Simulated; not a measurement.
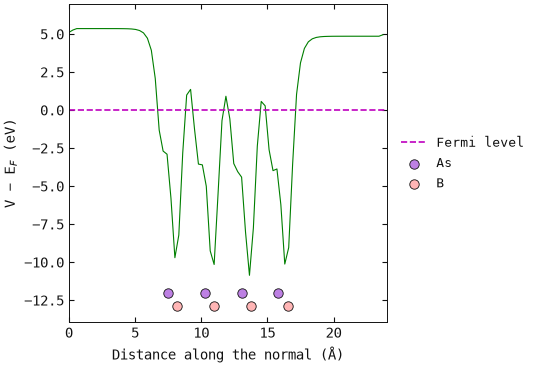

Plane-averaged electrostatic potential energy of an electron across the slab; circles at the bottom mark the heights of the atoms.

Input of the run:

```
crystal:
  lattice:
    - [3.4003508765, 0.0, 0.0]
    - [-1.7001754383, 2.9447902409, 0.0]
    - [0.0, 0.0, 24.0232183101]
  atoms:
    - { symbol: As, position: [0.0, 0.0, 0.3121979704] }
    - { symbol: B, position: [0.3333333333, 0.6666666667, 0.3410905904] }
    - { symbol: As, position: [0.3333333333, 0.6666666667, 0.4277684502] }
    - { symbol: B, position: [0.6666666667, 0.3333333333, 0.4566610701] }
    - { symbol: As, position: [0.6666666667, 0.3333333333, 0.5433389299] }
    - { symbol: B, position: [0.0, 0.0, 0.5722315498] }
    - { symbol: As, position: [0.0, 0.0, 0.6589094096] }
    - { symbol: B, position: [0.3333333333, 0.6666666667, 0.6878020296] }
basis:
  ecutwfc: 420
kpoints:
  mp_grid: { grid: [9, 9, 1] }
hamiltonian:
  xc: pbe
scf:
  occupations: { method: fermi_dirac, width: 0.3 }
output:
  forces: true
  stress: true
  eigenvalues: true
efield:
  axis: 3
  dipole_correction: true
  ramp_width: 0.04
```

Launched with:
```bash
dft run input.yaml --threads 1 --pin off --max-ram 2560MiB --backend cpu --events-out ev --progress --plain --runs-dir out
```

Question: Read off the work function of each face.

Answer: The work function is 4.86 eV at the right face and 5.36 eV at the left.

Question: Do the two faces differ, and what does that say about the slab's dipole?

Answer: The vacuum level is 0.50 eV higher at the left than at the right, so the slab carries a dipole along its normal; the ramp in the vacuum, at or near the edge of the plot, is the dipole correction that keeps each side flat.

The atoms aren't at rest in this cell (largest force 2.1 eV/Å), so the relaxed material can differ.

Timing: the PBE single point behind this (8 atoms in its input) took 14 s on one thread of Arm Neoverse V1, with a peak memory of 0.43 GiB. The host was shared, so the time is rough. The program was a development build.
